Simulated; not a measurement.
```
CELL_PARAMETERS angstrom
1.38747 -2.40316 0.00000
1.38747 2.40316 0.00000
0.00000 0.00000 54.63947
ATOMIC_POSITIONS crystal
Al 0.33333 0.66667 0.68750
Al 0.66667 0.33333 0.35417
Al 0.00000 0.00000 0.02083
Al 0.33333 0.66667 0.85417
Al 0.66667 0.33333 0.52083
Al 0.00000 0.00000 0.18750
Al 0.33333 0.66667 0.56250
Al 0.00000 0.00000 0.89583
Al 0.66667 0.33333 0.22917
Al 0.33333 0.66667 0.39583
Al 0.00000 0.00000 0.72917
Al 0.66667 0.33333 0.06250
Al 0.33333 0.66667 0.93750
Al 0.66667 0.33333 0.60417
Al 0.00000 0.00000 0.27083
Al 0.33333 0.66667 0.77083
Al 0.66667 0.33333 0.43750
Al 0.00000 0.00000 0.10417
Al 0.66667 0.33333 0.97917
Al 0.33333 0.66667 0.31250
Al 0.00000 0.00000 0.64583
Al 0.66667 0.33333 0.81250
Al 0.33333 0.66667 0.14583
Al 0.00000 0.00000 0.47917
```

Space group R3m; a point of a scan over the structure, not its minimum; a cell that goes back to a database of computed crystals (as listed there, or changed since), not necessarily the ambient phase; PAW files of the earlier set (soft_1).

Level of theory: DFT LDA+D3(BJ), scalar-relativistic, plane waves, PAW.

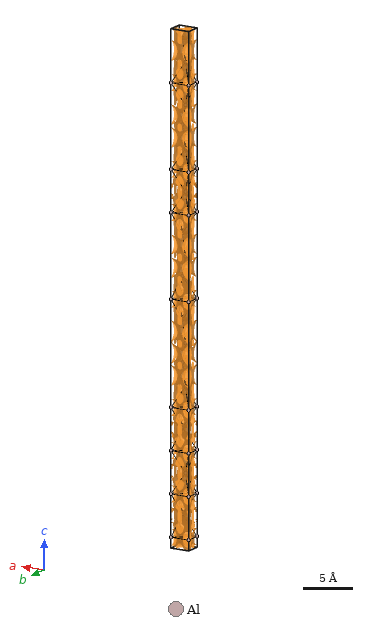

Al. Isosurface of the ELF at 0.55 (orange), seen at an oblique angle. Core shells and regions of very low density are left out. Sticks mark near contacts.

Core electrons are frozen (PAW), and the valence fields are smoothed inside the atomic spheres.

Describe the localisation domains.

The surface consists of one network that runs through the whole crystal, counted in one cell of 24 atoms. Any copies at cell faces, edges or corners count once. There are no localised bonds or lone pairs at this value. Along the contacts the grid gives the following. Al–Al (2.77 Å): the ELF peaks at about 0.65 between the atoms.

The LDA+D3(BJ) single point behind this (8 atoms in its input) needed 50 s on 2 threads of Arm Neoverse N1, with a peak memory of 0.64 GiB. The command was `dft run input.yaml --threads 2 --pin off --max-ram 4096MiB --backend cpu --events-out ev --progress --plain --runs-dir out`. The host was shared with other jobs. The program was a development build.
